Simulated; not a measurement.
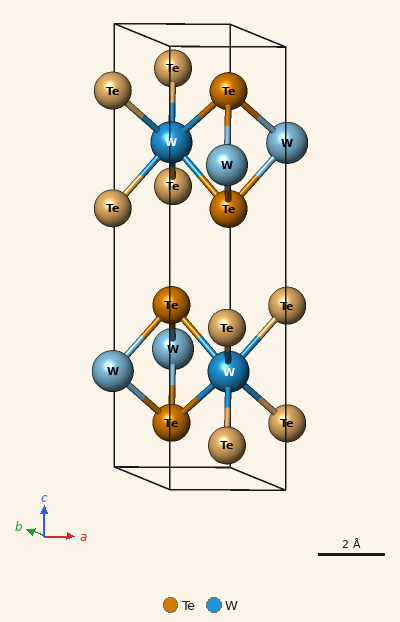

The starting structure (ball-and-stick view of the cell of the calculation, seen at an oblique angle; neighbours outside the cell are drawn fainter). Near neighbours in the crystal (not all of them lie inside the picture): Te has 3 W at 2.75 Å; W has 6 Te at 2.75 Å.

# Geometry relaxation, with input and output: WTe$_{2}$ (part 1 of 3)

WTe$_{2}$ (6 atoms in the cell), computed with DFT PBE+D3(BJ), scalar-relativistic, plane waves, PAW.

The structure derives from a Materials Project entry. The run did not end well. It belongs to a series of runs on one base structure; here: relaxed at -3 GPa.

**The program's output**
```
Engine: dft, x86_64-unknown-linux-gnu
Pseudopotentials: kind: paw
Pseudopotential: Te, paw, valence charge 16, recommended cutoff 420 eV (normal), Te.paw
Pseudopotential: W, paw, valence charge 14, recommended cutoff 420 eV (normal), W.paw
Functional definition: PBE
  parameter kappa = 0.804
  parameter beta = 0.06672455060314922
  exchange = pbe_x(kappa = kappa, mu = beta*pi^2/3)
  correlation = pbe_c(beta = beta)
Crystal: 6 atoms, lattice volume = 149.982 Å³
Basis set: ecut = 420 eV, 2909 PW (Γ), exchange–correlation on 48×48×192 points (8 copies of the dense FFT grid, shifted against one another)
Bands: 56, of which v1, the nominal top of the filled ones, is band 46 counted from 1 (45 counted from 0)
Symmetry: 24 space group operations
Space group: P63/mmc (ITA 194), of the structure as read, at distance tolerance 5.3e-5 Å
k-points: 38 of 288
Non-local potential: Te, projectors of the file, l = 0: 2, l = 1: 2, l = 2: 2, l = 3: 2
Non-local potential: W, projectors of the file, l = 0: 3, l = 1: 2, l = 2: 2, l = 3: 1
PAW form: soft (Blöchl's): semilocal exchange-correlation on the pseudo side does not see the compensation charge
PAW one-centre angular grid: Te, 590 points (default); XC on 64 Gauss nodes
PAW one-centre angular grid: W, 590 points (default); XC on 64 Gauss nodes
Initial density: superposition of atomic densities (neutral atoms: chi_scale 0, normalization atom), corrected by the library's trained network
Initial wavefunctions: pseudopotential atomic-orbital guess
Functional: x = pbe(κ = 0.804, μ = 0.2195149727645171), c = pbe(β = 0.06672455060314922)
SCF iter   1: F=—  HF=-48692.955400 eV  |F-HF|=—  |Δ(HF+E_count)|=         —  Δρ=3.98e-3  dr2=9.00e-3  ethr=1.77e-3  ⟨swp⟩=7.5  Hψ=9444  notcnv=0  defer=2
preconditioner: auto → Resta (q_TF=auto, 2.515 Å⁻¹)  ε∞=6.7  [insulator: Δε(μ)=0.758 eV  Ē_g=7.632 eV  σ=0.020 eV  W_gap=1.00  n_scr=52 (ndim 8)  ℏωp=18.2 eV  f_vac=0.014  D(μ)=0.00/eV (n_scr^D=0)  ε∞_Penn≈6.7]
SCF iter   2: F=—  HF=-48692.963250 eV  |F-HF|=—  |Δ(HF+E_count)|=   7.85e-3  Δρ=2.32e-3  dr2=2.71e-3  ethr=9.78e-6  ⟨swp⟩=2.0  Hψ=4344  notcnv=0  defer=105
SCF iter   3: F=—  HF=-48692.967457 eV  |F-HF|=—  |Δ(HF+E_count)|=   4.21e-3  Δρ=8.26e-4  dr2=1.38e-3  ethr=2.94e-6  ⟨swp⟩=2.0  Hψ=2916  notcnv=0  defer=105
SCF iter   4: F=—  HF=-48692.967821 eV  |F-HF|=—  |Δ(HF+E_count)|=   3.64e-4  Δρ=1.09e-4  dr2=2.21e-5  ethr=1.50e-6  ⟨swp⟩=2.0  Hψ=2542  notcnv=0  defer=105
SCF iter   5: F=—  HF=-48692.967835 eV  |F-HF|=—  |Δ(HF+E_count)|=   1.39e-5  Δρ=4.51e-5  dr2=4.35e-6  ethr=2.41e-8  ⟨swp⟩=2.0  Hψ=2700  notcnv=0  defer=105
SCF iter   6: F=—  HF=-48692.967840 eV  |F-HF|=—  |Δ(HF+E_count)|=   5.33e-6  Δρ=1.29e-5  dr2=3.18e-7  ethr=4.73e-9  ⟨swp⟩=2.0  Hψ=2704  notcnv=0  defer=105
SCF iter   7: F=-48692.967841 eV  HF=-48692.967841 eV  |F-HF|=2.52e-9  |Δ(HF+E_count)|=   1.39e-7  Δρ=4.36e-6  dr2=3.81e-8  ethr=1.09e-10  ⟨swp⟩=14.6  Hψ=14635  notcnv=0
SCF 1 converged in 7 iterations: F = -48692.967841 eV  dr2 = 3.81e-8
  greatest PAW one-centre occupation: 0.999 electrons in one spin orbital (limit 2), on the W atom at site 5 (counted from 0), in its partial waves of l = 0
relax step   1: F+E_penalty+E_count = -48692.96784052 eV  Δ(F+E_penalty+E_count) = +0.000e0 eV  max|allowed force component| = 3.998e-1 eV/Å  Δτ_max = 0.0000 Å  P = -3.020 GPa  Ω = 149.982 Å³  (7 SCF iters, dr2 threshold 1.00e-7 eV, accepted)
Crystal: 6 atoms, lattice volume = 163.120 Å³
Basis set: ecut = 420 eV, 3145 PW (Γ), exchange–correlation on 48×48×192 points (8 copies of the dense FFT grid, shifted against one another)
Initial density: handed on by an earlier stage of this run
Initial wavefunctions: those handed on with the density
iter 1 solved again at ethr=3.25e-4 eV; its pass at ethr=3.10e-3 eV (dr2=2.99e-1 eV) is discarded
SCF iter   1: F=—  HF=-48692.628471 eV  |F-HF|=—  |Δ(HF+E_count)|=         —  Δρ=1.17e-2  dr2=3.03e-1  ethr=3.25e-4  ⟨swp⟩=1.6  Hψ=10346  notcnv=0
preconditioner: auto → Resta (q_TF=auto, 2.480 Å⁻¹)  ε∞=6.2  [insulator: Δε(μ)=0.413 eV  Ē_g=7.660 eV  σ=0.020 eV  W_gap=1.00  n_scr=52 (ndim 8)  ℏωp=17.4 eV  f_vac=0.086  D(μ)=0.00/eV (n_scr^D=0)  ε∞_Penn≈6.2]
SCF iter   2: F=—  HF=-48692.586621 eV  |F-HF|=—  |Δ(HF+E_count)|=   4.19e-2  Δρ=5.22e-3  dr2=3.93e-2  ethr=3.25e-4  ⟨swp⟩=2.9  Hψ=2967  notcnv=0
SCF iter   3: F=—  HF=-48692.583197 eV  |F-HF|=—  |Δ(HF+E_count)|=   3.42e-3  Δρ=3.03e-3  dr2=1.10e-2  ethr=4.28e-5  ⟨swp⟩=2.6  Hψ=2964  notcnv=0
SCF iter   4: F=—  HF=-48692.582673 eV  |F-HF|=—  |Δ(HF+E_count)|=   5.23e-4  Δρ=3.52e-4  dr2=2.92e-4  ethr=1.20e-5  ⟨swp⟩=2.0  Hψ=3050  notcnv=0
SCF iter   5: F=—  HF=-48692.582857 eV  |F-HF|=—  |Δ(HF+E_count)|=   1.84e-4  Δρ=1.32e-4  dr2=5.19e-5  ethr=3.17e-7  ⟨swp⟩=2.0  Hψ=2802  notcnv=0
SCF iter   6: F=—  HF=-48692.582908 eV  |F-HF|=—  |Δ(HF+E_count)|=   5.09e-5  Δρ=3.61e-5  dr2=6.56e-6  ethr=5.64e-8  ⟨swp⟩=2.0  Hψ=2796  notcnv=0
SCF iter   7: F=-48692.582915 eV  HF=-48692.582914 eV  |F-HF|=3.57e-7  |Δ(HF+E_count)|=   6.53e-6  Δρ=9.65e-6  dr2=1.97e-7  ethr=6.52e-10  ⟨swp⟩=10.4  Hψ=16140  notcnv=0
SCF 2 converged in 7 iterations: F = -48692.582915 eV  dr2 = 1.97e-7
relax step   2: F+E_penalty+E_count = -48692.58291475 eV  Δ(F+E_penalty+E_count) = +3.849e-1 eV  max|allowed force component| = 1.248e0 eV/Å  Δτ_max = 0.1947 Å  P = +0.929 GPa  Ω = 163.120 Å³  energy of the carried Pulay correction = -2.734e-3 eV  (7 SCF iters, dr2 threshold 6.00e-7 eV, rejected (line search))
[... from here on the SCF iterations and repeated set-up lines of each step are left out, up to the last step ...]
SCF 3 converged in 10 iterations: F = -48692.932417 eV  dr2 = 3.08e-11
relax step   3: F+E_penalty+E_count = -48692.93241693 eV  Δ(F+E_penalty+E_count) = +3.542e-2 eV  max|allowed force component| = 4.890e-2 eV/Å  Δτ_max = 0.0700 Å  P = -2.580 GPa  Ω = 155.386 Å³  energy of the carried Pulay correction = -1.153e-3 eV  (10 SCF iters, accepted)
SCF 4 converged in 6 iterations: F = -48692.874329 eV  dr2 = 3.61e-7
relax step   4: F+E_penalty+E_count = -48692.87432910 eV  Δ(F+E_penalty+E_count) = +5.809e-2 eV  max|allowed force component| = 2.742e-2 eV/Å  Δτ_max = 0.0460 Å  P = -2.574 GPa  Ω = 159.549 Å³  energy of the carried Pulay correction = -2.014e-3 eV  (6 SCF iters, dr2 threshold 6.00e-7 eV, accepted)
SCF 5 converged in 6 iterations: F = -48692.793412 eV  dr2 = 5.25e-7
relax step   5: F+E_penalty+E_count = -48692.79341202 eV  Δ(F+E_penalty+E_count) = +8.092e-2 eV  max|allowed force component| = 2.048e-2 eV/Å  Δτ_max = 0.0494 Å  P = -2.727 GPa  Ω = 164.610 Å³  energy of the carried Pulay correction = -3.030e-3 eV  (6 SCF iters, dr2 threshold 6.00e-7 eV, accepted)
SCF 6 converged in 7 iterations: F = -48692.664181 eV  dr2 = 5.99e-8
relax step   6: F+E_penalty+E_count = -48692.66418056 eV  Δ(F+E_penalty+E_count) = +1.292e-1 eV  max|allowed force component| = 5.246e-2 eV/Å  Δτ_max = 0.0753 Å  P = -2.593 GPa  Ω = 172.399 Å³  energy of the carried Pulay correction = -4.531e-3 eV  (7 SCF iters, dr2 threshold 6.00e-7 eV, accepted)
SCF 7 converged in 7 iterations: F = -48692.526165 eV  dr2 = 6.62e-8
relax step   7: F+E_penalty+E_count = -48692.52616508 eV  Δ(F+E_penalty+E_count) = +1.380e-1 eV  max|allowed force component| = 3.457e-2 eV/Å  Δτ_max = 0.0682 Å  P = -2.800 GPa  Ω = 180.596 Å³  energy of the carried Pulay correction = -6.036e-3 eV  (7 SCF iters, dr2 threshold 6.00e-7 eV, accepted)
SCF 8 converged in 7 iterations: F = -48692.380836 eV  dr2 = 5.95e-8
relax step   8: F+E_penalty+E_count = -48692.38083626 eV  Δ(F+E_penalty+E_count) = +1.453e-1 eV  max|allowed force component| = 3.965e-3 eV/Å  Δτ_max = 0.0563 Å  P = -3.265 GPa  Ω = 187.949 Å³  energy of the carried Pulay correction = -7.324e-3 eV  (7 SCF iters, dr2 threshold 4.93e-7 eV, rejected (line search))
SCF 9 converged in 10 iterations: F = -48692.492188 eV  dr2 = 3.09e-11
relax step   9: F+E_penalty+E_count = -48692.49218787 eV  Δ(F+E_penalty+E_count) = +3.398e-2 eV  max|allowed force component| = 1.619e-1 eV/Å  Δτ_max = 0.0012 Å  P = -3.616 GPa  Ω = 182.278 Å³  energy of the carried Pulay correction = -6.336e-3 eV  (10 SCF iters, rejected (line search))
SCF 10 converged in 8 iterations: F = -48692.513605 eV  dr2 = 6.52e-11
relax step  10: F+E_penalty+E_count = -48692.51360457 eV  Δ(F+E_penalty+E_count) = +1.256e-2 eV  max|allowed force component| = 6.064e-3 eV/Å  Δτ_max = 0.0037 Å  P = -2.966 GPa  Ω = 181.313 Å³  energy of the carried Pulay correction = -6.164e-3 eV  (8 SCF iters, accepted)
SCF 11 converged in 7 iterations: F = -48692.468094 eV  dr2 = 8.96e-9
relax step  11: F+E_penalty+E_count = -48692.46809443 eV  Δ(F+E_penalty+E_count) = +4.551e-2 eV  max|allowed force component| = 1.797e-2 eV/Å  Δτ_max = 0.0225 Å  P = -2.918 GPa  Ω = 183.754 Å³  energy of the carried Pulay correction = -6.596e-3 eV  (7 SCF iters, dr2 threshold 4.00e-8 eV, accepted)
SCF 12 converged in 6 iterations: F = -48692.480360 eV  dr2 = 2.36e-8
relax step  12: F+E_penalty+E_count = -48692.48036007 eV  Δ(F+E_penalty+E_count) = -1.227e-2 eV  max|allowed force component| = 1.281e-3 eV/Å  Δτ_max = 0.0072 Å  P = -2.994 GPa  Ω = 183.122 Å³  energy of the carried Pulay correction = -6.485e-3 eV  (6 SCF iters, dr2 threshold 3.32e-8 eV, accepted)
SCF 13 converged in 8 iterations: F = -48692.522170 eV  dr2 = 2.38e-11
relax step  13: F+E_penalty+E_count = -48692.52216982 eV  Δ(F+E_penalty+E_count) = -4.181e-2 eV  max|allowed force component| = 1.735e-3 eV/Å  Δτ_max = 0.0000 Å  P = -2.586 GPa  Ω = 183.122 Å³  stress off target by 1.08e0 GPa  SCF on the basis re-selected at this cell (its energy is not comparable with the rows above)  (8 SCF iters)
SCF 14 converged in 7 iterations: F = -48692.430764 eV  dr2 = 7.87e-8
relax step  14: F+E_penalty+E_count = -48692.43076415 eV  Δ(F+E_penalty+E_count) = +9.141e-2 eV  max|allowed force component| = 2.338e-2 eV/Å  Δτ_max = 0.0623 Å  P = -2.469 GPa  Ω = 191.264 Å³  energy of the carried Pulay correction = -1.440e-3 eV  (7 SCF iters, dr2 threshold 6.00e-7 eV, accepted)
SCF 15 converged in 7 iterations: F = -48692.354375 eV  dr2 = 1.20e-7
relax step  15: F+E_penalty+E_count = -48692.35437482 eV  Δ(F+E_penalty+E_count) = +7.639e-2 eV  max|allowed force component| = 2.659e-2 eV/Å  Δτ_max = 0.0604 Å  P = -2.183 GPa  Ω = 199.473 Å³  energy of the carried Pulay correction = -2.871e-3 eV  (7 SCF iters, dr2 threshold 6.00e-7 eV, accepted)
SCF 16 converged in 7 iterations: F = -48692.261425 eV  dr2 = 2.34e-7
relax step  16: F+E_penalty+E_count = -48692.26142487 eV  Δ(F+E_penalty+E_count) = +9.295e-2 eV  max|allowed force component| = 2.298e-1 eV/Å  Δτ_max = 0.0662 Å  P = -1.657 GPa  Ω = 208.833 Å³  energy of the carried Pulay correction = -4.470e-3 eV  (7 SCF iters, dr2 threshold 6.00e-7 eV, accepted)
SCF 17 converged in 7 iterations: F = -48692.227597 eV  dr2 = 7.28e-8
relax step  17: F+E_penalty+E_count = -48692.22759668 eV  Δ(F+E_penalty+E_count) = +3.383e-2 eV  max|allowed force component| = 9.426e-2 eV/Å  Δτ_max = 0.0390 Å  P = -1.974 GPa  Ω = 215.799 Å³  energy of the carried Pulay correction = -5.650e-3 eV  (7 SCF iters, dr2 threshold 6.00e-7 eV, accepted)
SCF 18 converged in 7 iterations: F = -48692.146087 eV  dr2 = 2.92e-8
relax step  18: F+E_penalty+E_count = -48692.14608708 eV  Δ(F+E_penalty+E_count) = +8.151e-2 eV  max|allowed force component| = 9.950e-2 eV/Å  Δτ_max = 0.0465 Å  P = -2.219 GPa  Ω = 224.135 Å³  energy of the carried Pulay correction = -7.034e-3 eV  (7 SCF iters, dr2 threshold 6.00e-7 eV, accepted)
SCF 19 converged in 7 iterations: F = -48692.005461 eV  dr2 = 5.71e-8
relax step  19: F+E_penalty+E_count = -48692.00546068 eV  Δ(F+E_penalty+E_count) = +1.406e-1 eV  max|allowed force component| = 5.512e-2 eV/Å  Δτ_max = 0.0358 Å  P = -3.304 GPa  Ω = 233.051 Å³  energy of the carried Pulay correction = -8.485e-3 eV  (7 SCF iters, dr2 threshold 6.00e-7 eV, accepted)
SCF 20 converged in 6 iterations: F = -48691.961664 eV  dr2 = 2.88e-7
relax step  20: F+E_penalty+E_count = -48691.96166359 eV  Δ(F+E_penalty+E_count) = +4.380e-2 eV  max|allowed force component| = 3.876e-1 eV/Å  Δτ_max = 0.0249 Å  P = -2.163 GPa  Ω = 234.248 Å³  energy of the carried Pulay correction = -8.677e-3 eV  (6 SCF iters, dr2 threshold 4.63e-7 eV, rejected (line search))
SCF 21 converged in 9 iterations: F = -48692.027080 eV  dr2 = 8.64e-11
relax step  21: F+E_penalty+E_count = -48692.02707964 eV  Δ(F+E_penalty+E_count) = -2.162e-2 eV  max|allowed force component| = 1.283e-3 eV/Å  Δτ_max = 0.0010 Å  P = -3.025 GPa  Ω = 231.961 Å³  energy of the carried Pulay correction = -8.311e-3 eV  (9 SCF iters, accepted)
SCF 22 converged in 8 iterations: F = -48692.172875 eV  dr2 = 1.18e-10
relax step  22: F+E_penalty+E_count = -48692.17287473 eV  Δ(F+E_penalty+E_count) = -1.458e-1 eV  max|allowed force component| = 2.744e-3 eV/Å  Δτ_max = 0.0000 Å  P = -2.038 GPa  Ω = 231.961 Å³  stress off target by 2.54e0 GPa  SCF on the basis re-selected at this cell (its energy is not comparable with the rows above)  (8 SCF iters)
SCF 23 converged in 6 iterations: F = -48692.160752 eV  dr2 = 1.32e-7
relax step  23: F+E_penalty+E_count = -48692.16075226 eV  Δ(F+E_penalty+E_count) = +1.212e-2 eV  max|allowed force component| = 3.376e-2 eV/Å  Δτ_max = 0.0183 Å  P = -2.083 GPa  Ω = 235.862 Å³  energy of the carried Pulay correction = -5.417e-4 eV  (6 SCF iters, dr2 threshold 6.00e-7 eV, accepted)
SCF 24 converged in 6 iterations: F = -48692.144526 eV  dr2 = 4.42e-7
relax step  24: F+E_penalty+E_count = -48692.14452616 eV  Δ(F+E_penalty+E_count) = +1.623e-2 eV  max|allowed force component| = 1.373e-3 eV/Å  Δτ_max = 0.0304 Å  P = -1.932 GPa  Ω = 241.817 Å³  energy of the carried Pulay correction = -1.352e-3 eV  (6 SCF iters, dr2 threshold 6.00e-7 eV, accepted)
SCF 25 converged in 9 iterations: F = -48692.123312 eV  dr2 = 3.06e-11
relax step  25: F+E_penalty+E_count = -48692.12331165 eV  Δ(F+E_penalty+E_count) = +2.121e-2 eV  max|allowed force component| = 6.506e-2 eV/Å  Δτ_max = 0.0390 Å  P = -1.704 GPa  Ω = 249.781 Å³  energy of the carried Pulay correction = -2.404e-3 eV  (9 SCF iters, dr2 threshold 6.00e-7 eV, accepted)
SCF 26 converged in 6 iterations: F = -48692.100031 eV  dr2 = 5.55e-7
relax step  26: F+E_penalty+E_count = -48692.10003097 eV  Δ(F+E_penalty+E_count) = +2.328e-2 eV  max|allowed force component| = 1.091e-1 eV/Å  Δτ_max = 0.0360 Å  P = -1.588 GPa  Ω = 257.964 Å³  energy of the carried Pulay correction = -3.451e-3 eV  (6 SCF iters, dr2 threshold 6.00e-7 eV, accepted)
SCF 27 converged in 7 iterations: F = -48692.058022 eV  dr2 = 3.09e-8
relax step  27: F+E_penalty+E_count = -48692.05802181 eV  Δ(F+E_penalty+E_count) = +4.201e-2 eV  max|allowed force component| = 1.998e-2 eV/Å  Δτ_max = 0.0285 Å  P = -2.055 GPa  Ω = 267.303 Å³  energy of the carried Pulay correction = -4.601e-3 eV  (7 SCF iters, dr2 threshold 6.00e-7 eV, accepted)
SCF 28 converged in 6 iterations: F = -48692.016552 eV  dr2 = 3.60e-7
relax step  28: F+E_penalty+E_count = -48692.01655224 eV  Δ(F+E_penalty+E_count) = +4.147e-2 eV  max|allowed force component| = 3.495e-2 eV/Å  Δτ_max = 0.0332 Å  P = -2.055 GPa  Ω = 276.060 Å³  energy of the carried Pulay correction = -5.645e-3 eV  (6 SCF iters, dr2 threshold 6.00e-7 eV, accepted)
SCF 29 converged in 6 iterations: F = -48691.960967 eV  dr2 = 1.90e-7
relax step  29: F+E_penalty+E_count = -48691.96096713 eV  Δ(F+E_penalty+E_count) = +5.559e-2 eV  max|allowed force component| = 2.868e-2 eV/Å  Δτ_max = 0.0293 Å  P = -2.278 GPa  Ω = 284.734 Å³  energy of the carried Pulay correction = -6.645e-3 eV  (6 SCF iters, dr2 threshold 6.00e-7 eV, accepted)
SCF 30 converged in 6 iterations: F = -48691.885838 eV  dr2 = 1.50e-7
relax step  30: F+E_penalty+E_count = -48691.88583756 eV  Δ(F+E_penalty+E_count) = +7.513e-2 eV  max|allowed force component| = 2.498e-5 eV/Å  Δτ_max = 0.0253 Å  P = -2.628 GPa  Ω = 292.534 Å³  energy of the carried Pulay correction = -7.519e-3 eV  (6 SCF iters, dr2 threshold 6.00e-7 eV, accepted)
SCF 31 converged in 6 iterations: F = -48691.720445 eV  dr2 = 5.22e-7
relax step  31: F+E_penalty+E_count = -48691.72044453 eV  Δ(F+E_penalty+E_count) = +1.654e-1 eV  max|allowed force component| = 9.579e-2 eV/Å  Δτ_max = 0.0306 Å  P = -3.026 GPa  Ω = 302.192 Å³  energy of the carried Pulay correction = -8.562e-3 eV  (6 SCF iters, dr2 threshold 6.00e-7 eV, accepted)
SCF 32 converged in 6 iterations: F = -48691.819697 eV  dr2 = 1.98e-7
```

The run behind this (6 atoms in its input) was stopped at its time limit after 9.4 min of wall time on one thread of Intel Xeon Platinum 8488C (Sapphire Rapids), with a peak memory of 0.85 GiB. The command was `dft run input.yaml --threads 1 --pin off --max-ram 2560MiB --backend cpu --events-out ev --progress --plain --runs-dir out`. The host was shared, so the time is rough. The program was a development build.
